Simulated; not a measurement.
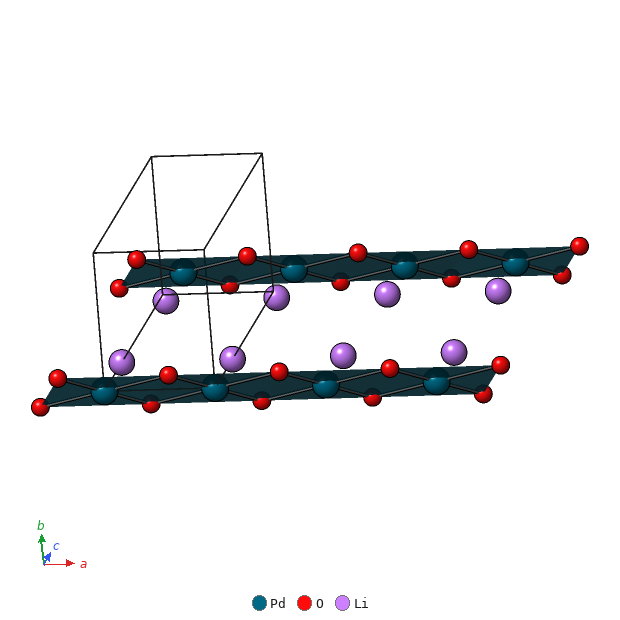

Polyhedra are drawn about Pd (bonds: O–Pd below 2.3 Å); other atoms are plain spheres.

Li₂PdO₂ (space group Immm, No. 71). Coordinates: the geometry relaxed at fixed volume with DFT r2SCAN, scalar-relativistic, plane waves, PAW.

Q: What figure surrounds each Pd atom, and what does it share with the other drawn polyhedra?

A: Pd: PdO4 square, sharing edges with two neighbours.

Q: What is the connectivity of the polyhedra: isolated, groups, chains, layers or framework?

A: They form chains of edge-sharing squares along [100]. Their corner atoms also have Li as close neighbours (those links are not drawn).

Run time: the r2SCAN fixed-volume relaxation behind this (5 atoms in its input) took 3.8 min of wall time on one thread (processor not recorded). The program was a development build.
